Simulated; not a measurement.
```
CELL_PARAMETERS angstrom
-6.61617 0.00000 0.00000
0.00000 6.61617 0.00000
3.30809 -3.30809 -8.96541
ATOMIC_POSITIONS crystal
Ge 0.33333 0.33333 0.66667
Zr 0.66648 0.66648 0.33297
Zr 0.00018 0.00018 0.00036
Zr 0.25072 0.75072 0.50143
Zr 0.58333 0.08333 0.16667
Zr 0.91595 0.41595 0.83190
Si 0.83333 0.83333 0.66667
Si 0.16887 0.16887 0.33775
Si 0.49779 0.49779 0.99559
Si 0.75021 0.25021 0.50043
Si 0.08333 0.58333 0.16667
Si 0.41645 0.91645 0.83290
O 0.89386 0.70999 0.78772
O 0.23091 0.04914 0.46181
O 0.55895 0.37506 0.11790
O 0.62368 0.31124 0.62248
O 0.95963 0.64374 0.28747
O 0.29252 0.97696 0.95392
O 0.99880 0.31124 0.62248
O 0.32784 0.64374 0.28747
O 0.66140 0.97696 0.95392
O 0.23091 0.41267 0.46181
O 0.55895 0.74284 0.11790
O 0.89386 0.07773 0.78772
O 0.95668 0.77281 0.54562
O 0.29161 0.10772 0.21544
O 0.61752 0.43576 0.87152
O 0.68970 0.37414 0.37941
O 0.02293 0.70704 0.04586
O 0.35543 0.04299 0.71086
O 0.68970 0.00526 0.37941
O 0.02293 0.33882 0.04586
O 0.35543 0.66786 0.71086
O 0.92383 0.10772 0.21544
O 0.25400 0.43576 0.87152
O 0.58894 0.77281 0.54562
```

Computed with DFT PBEsol, scalar-relativistic, plane waves, PAW.

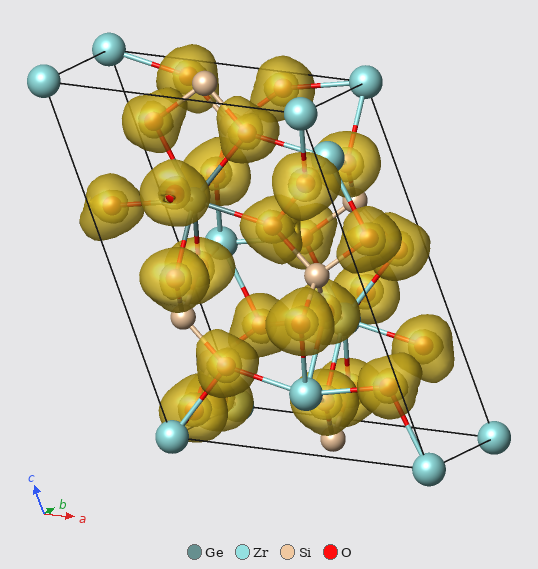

Zr₅Si₆GeO₂₄ (cell with a defect). Isosurface of the ELF at 0.75 (yellow), seen at an oblique angle. Core shells and regions of very low density are left out. Sticks mark near contacts.

In a PAW calculation such maps are meaningful between the atoms, not at the nuclei.

Question: Describe the localisation domains.

Answer: The ELF exceeds this value in 24 regions on O in which the atom's valence shell and bonds are merged, counted in one cell of 36 atoms. Any copies at cell faces, edges or corners count once. Profiles from the grid: Si–O (1.63 Å): the ELF peaks at about 0.85 between the atoms: a polar covalent bond. Ge–O (2.10 Å): the ELF peaks at about 0.85 in the valence shell of O, 0.6 Å from its nucleus, and is about 0.40 at the midpoint.

Question: Does the calculation make it a metal, or give it a gap?

Answer: It is gapped, with a Kohn–Sham gap of 1.6 eV at the computed k-points (the band edges may lie off the mesh, which would make the gap smaller).

The PBEsol relaxation behind this (36 atoms in its input) took 17 s of wall time on 8 threads of Arm Neoverse V1, with a peak memory of 1.5 GiB. The command was `dft run input.yaml --threads 8 --pin off --max-ram 16384MiB --backend cpu --events-out ev --progress --plain --runs-dir out`. The host was shared, and the program was a development build.
